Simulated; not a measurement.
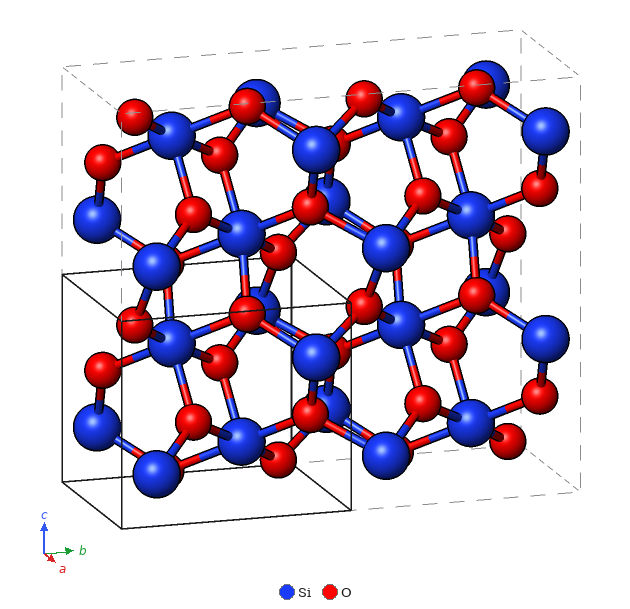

Structure drawing (ball-and-stick), viewed slightly off an axis. The conventional unit cell (solid box) is repeated to 1×2×2 cells. Cell: a = 4.097 Å, b = 5.046 Å, c = 4.495 Å, α = 90.00°, β = 90.00°, γ = 90.00°.

Caption:

Formula: SiO$_{2}$. Its lattice is primitive orthorhombic, its space group Pbcn (No. 60). It has 12 atoms to the cell (4 Si, 8 O). Si is coordinated by six O in a distorted octahedral arrangement at about 1.8 Å. Each O has three Si at about 1.8 Å. The bonds build a three-dimensional framework.

Its origin is a structure as deposited in the Crystallography Open Database. The atoms were relaxed in a fixed cell with the program, DFT, PBE, plane-wave PAW, scalar-relativistic.

At this level of theory the cell isn't at rest (compressed, at 6 GPa), so its distances can differ from those at equilibrium, the more so the softer the solid.

Cost: the run behind this (12 atoms in its input) took 27 s of wall time on one thread of Arm Neoverse V2. The host was shared with other jobs. The program was a development build.
